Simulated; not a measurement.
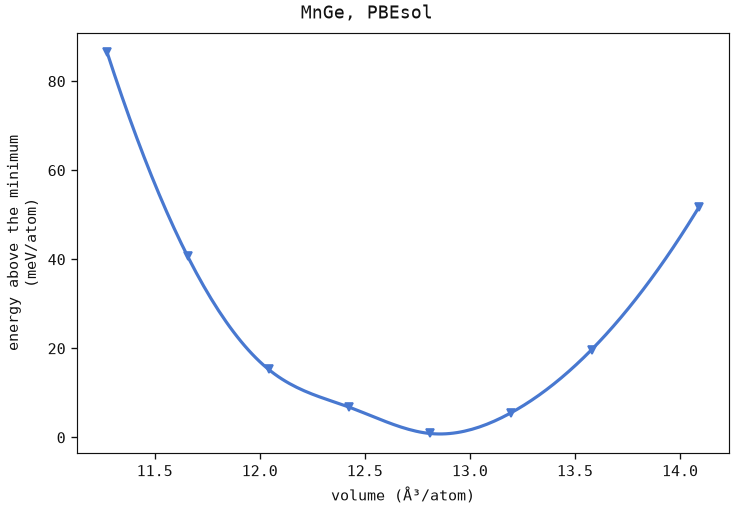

The figure shows the energy above the minimum against volume for MnGe, space group P2_13 (No. 198).

Starting cell:
```xyz
8
Lattice="4.6797 0.0000 0.0000 0.0000 4.6797 0.0000 0.0000 0.0000 4.6797" Properties=species:S:1:pos:R:3 pbc="T T T"
Mn    2.9829    0.6431    1.6968
Mn    0.6431    1.6968    2.9829
Mn    1.6968    2.9829    0.6431
Mn    4.0366    4.0366    4.0366
Ge    1.6063    3.9462    3.0733
Ge    3.9462    3.0733    1.6063
Ge    3.0733    1.6063    3.9462
Ge    0.7335    0.7335    0.7335
```

Method: third-order Birch-Murnaghan fit to density functional energies at scaled volumes of the given relaxed cell, shape and atoms relaxed at each volume; energies count from the fitted minimum; plane waves with PAW datasets, Γ-centred k mesh. Level: PBEsol, collinear spin. The state reached is ferromagnetic.

- wave cutoff: 420 eV
- k mesh: 8×8×8
- occupations: Gaussian
- smearing width: 0.1 eV

From this curve and the settings, what does the calculation give for the pressure and largest moment at the same points?

The pressure falls from 23.75 GPa at volume 11.273 Å³/atom to −11.99 GPa at 14.091 Å³/atom, and changes sign near 12.81 Å³/atom. The largest moment rises from 0.94 μB at volume 11.273 Å³/atom to 2.16 μB at 14.091 Å³/atom.

```csv
volume (Å³/atom),pressure (GPa),largest moment (μB)
11.273,23.75,0.94
11.657,14.60,1.00
12.042,6.87,1.03
12.426,4.06,1.68
12.810,0.00,1.91
13.194,-4.14,2.02
13.579,-7.86,2.09
14.091,-11.99,2.16
```

Note: poor fit.

Wall time of the runs with 8 atoms in the input, where recorded: PBEsol relaxation (7 runs), 2.2 to 3.3 min each; PBEsol cell relaxation, 5.4 min. They ran on 2 threads of AMD EPYC 7R43 (Zen 3) or Arm Neoverse V1. Launch command: `dft run input.yaml --threads 2 --pin off --max-ram 5120MiB --backend cpu --events-out ev --progress --plain --runs-dir out`. Each time covers all that its run computed. The hosts were shared, and the program was a development build.
